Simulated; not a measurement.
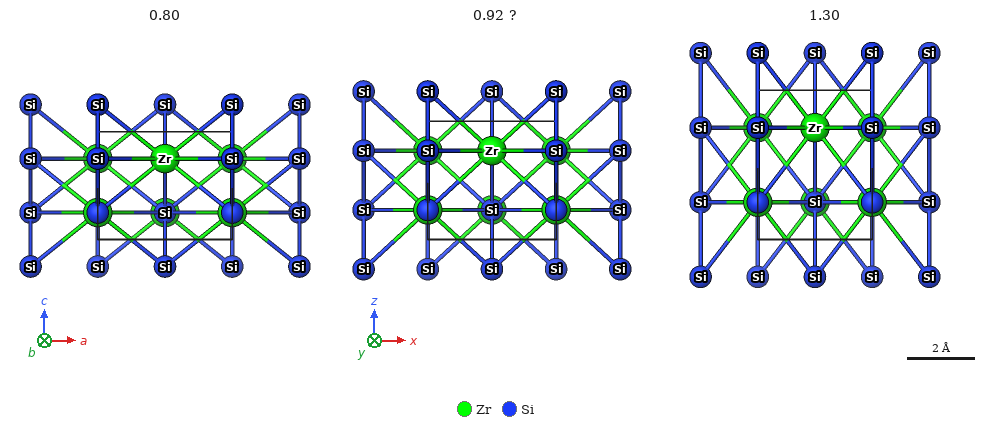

Energy scan for a crystal of ZrSi (Cmcm), in which the ratio of the cell's length along z to its lengths across, counted as 1 for the reference, is changed at fixed volume (a c/a path), with the atoms kept at their fractional coordinates. x, y and z are the Cartesian axes of the input. Style: ball-and-stick. Shown: the conventional cell (2 times the calculation's cell), repeated 1 × 1 × 1 with one cell outlined, along the b axis. Lengths and directions refer to the drawn axes.

Level of theory: DFT PBEsol, scalar-relativistic, plane waves, PAW. Set-up: plane-wave cutoff 420 eV; k-point mesh 16 × 16 × 14; occupations gaussian; smearing width 0.15 eV; no spin polarisation. Energies (free energies at the smearing named) are counted from the relaxed crystal.

| axial ratio over its reference value | energy change (meV/atom) |
| --- | --- |
| 0.80 | 288 |
| 0.85 | 160 |
| 0.92 | ? |
| 0.96 | 11 |
| 1.00 | 0 |
| 1.05 | 15 |
| 1.10 | 56 |
| 1.20 | 200 |
| 1.30 | 401 |

> Estimate the missing energy from the other rows, and compare with the calculation.

A straight line between the two neighbours gives 65 meV/atom. A cubic through the four nearest rows (0.80, 0.85, 0.96, 1.00) gives, with Lagrange weights, (−0.1400)(288) + (0.4655)(160) + (0.9545)(11) + (−0.2800)(0) = 45 meV/atom. The calculation gives 43 meV/atom, so the cubic is 2 meV/atom too high and the straight line 22 meV/atom too high, as the curve bends upwards here.

The whole profile:

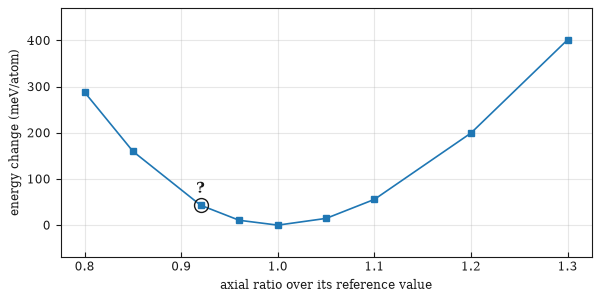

Timing: 9 of the runs behind this (PBEsol single point; inputs of 4 atoms) needed 39 to 60 s of wall time each (median 44 s), on one thread of Arm Neoverse V1. Launch command: `dft run input.yaml --threads 1 --pin off --max-ram 2560MiB --backend cpu --events-out ev --progress --plain --runs-dir out`. The hosts were shared, and the program was a development build.
